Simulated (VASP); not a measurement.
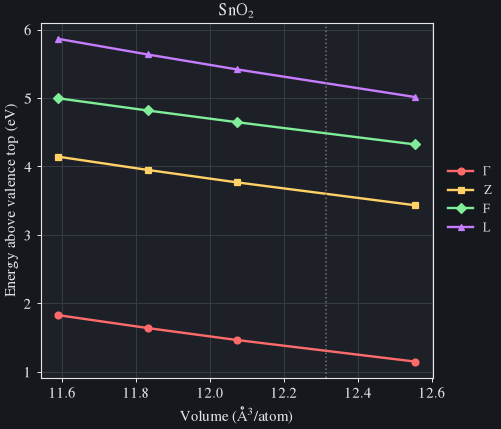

Lowest conduction level at each named k point, counted from the valence-band top at Γ. In reduced coordinates of the cell that was run, Z is (0.5, 0.5, 0.5), F is (0.5, 0.5, 0) and L is (0.5, 0, 0). One run is left out (dotted line).

System: SnO2, space group R-3m (No. 166), 3 atoms in the primitive cell. The cell is scaled at fixed shape and fractional positions. At 12.07 Å³/atom, a = 3.217 Å, c = 12.120 Å (hexagonal axes). Level of theory: LDA, VASP PAW LDA potentials, release 64 (Sn_d, O), no spin polarisation, no spin-orbit coupling, 8×8×8 k mesh, 520 eV cutoff, Gaussian smearing of 0.02 eV; code VASP 6.6.1.

| volume | Γ (eV) | Z (eV) | F (eV) | L (eV) | pressure (GPa) |
| --- | --- | --- | --- | --- | --- |
| 11.59 Å³/atom | 1.82 | 4.14 | 5.00 | 5.87 | 8.9 |
| 11.83 Å³/atom | 1.64 | 3.95 | 4.82 | 5.64 | 4.3 |
| 12.07 Å³/atom | 1.46 | 3.77 | 4.65 | 5.42 | 0.2 |
| 12.56 Å³/atom | 1.15 | 3.43 | 4.32 | 5.01 | −6.8 |

What does the missing run, at 12.31 Å³/atom, give?

Fits through the other points against the logarithm of the volume give 1.30 eV at Γ, 3.60 eV at Z, 4.48 eV at F and 5.22 eV at L (straight lines). The run itself gives 1.30, 3.60, 4.48 and 5.21 eV, within 0.01 eV of the estimates.

Which of these conduction levels is lowest, and does that change?

The lowest is the one at Γ, over the whole range, so among these points the gap stays direct.

LDA, GGA and most meta-GGA functionals understate gaps. The usual form of SnO2 is rutile.

Run times: 5 timed runs behind this (LDA equation of state; inputs of 3 atoms) needed 41 to 49 s of wall time each (median 44 s), on one MPI rank of Intel Xeon Platinum 8259CL (Skylake/Cascade Lake). Launch command: `mpirun -np 1 vasp_std > vasp.out`. The hosts were shared with other jobs, which can slow a run.
